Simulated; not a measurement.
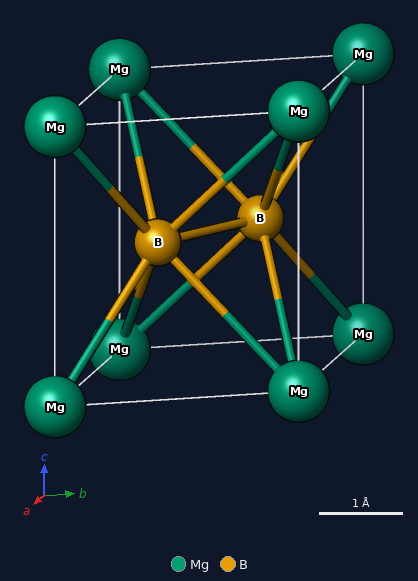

Normal modes of solid MgB$_{2}$, space group P6/mmm (No. 191), at the zone centre. Style: ball-and-stick. Shown: the cell of the calculation, slightly off an axis.

Theory: DFT PBEsol, scalar-relativistic, plane waves, PAW.

Input file:
```yaml
crystal:
  lattice:
    - [3.0642156485, 0.0, 0.0]
    - [-1.5321078243, 2.6536885942, 0.0]
    - [0.0, 0.0, 3.4984914154]
  atoms:
    - { symbol: Mg, position: [0.0, 0.0, 0.0] }
    - { symbol: B, position: [0.3333333333, 0.6666666667, 0.5] }
    - { symbol: B, position: [0.6666666667, 0.3333333333, 0.5] }
basis:
  ecutwfc: 420
kpoints:
  mp_grid: { grid: [15, 15, 12] }
hamiltonian:
  xc: pbesol
scf:
  occupations: { method: fermi_dirac, width: 0.15 }
output:
  eigenvalues: true
phonons:
  method: dfpt
  eigenvectors: true
```

Run as
```bash
dft run input.yaml --threads 1 --pin off --max-ram 4096MiB --backend cpu --events-out ev --progress --plain --runs-dir out
```

The frequencies depend somewhat on the k-mesh and the smearing.

### Which optical modes does it have, at what frequencies, and is it stable there?

The calculation's cell holds 3 atoms, so there are 6 optical modes, in 4 levels. The optical modes span E₁u + A₂u + E₂g + B₁g. No level is unstable.

```tsv
level	symmetry	frequency (cm⁻¹)	activity
1	E₁u	340	infrared-active
2	A₂u	408	infrared-active
3	E₂g	607	Raman-active
4	B₁g	691	silent
```

In this calculation the crystal has no gap, so free carriers would screen its infrared response.

The modes drawn as arrows (one member of each degenerate set):

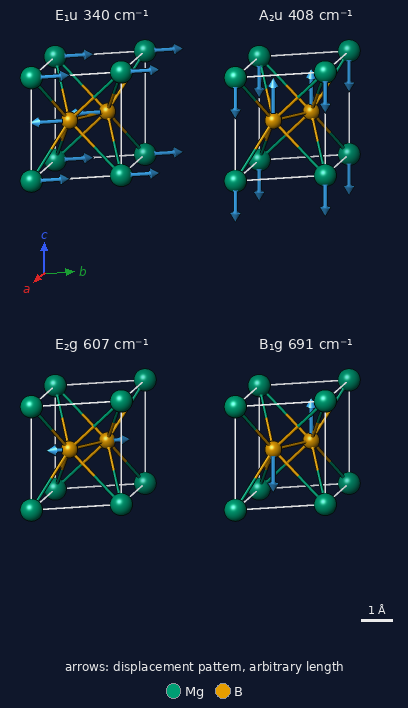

Timing: the PBEsol phonon run behind this took 43 s of wall time on one thread of Arm Neoverse V2, with a peak memory of 0.7 GiB. The host was shared with other jobs. The program was a development build.
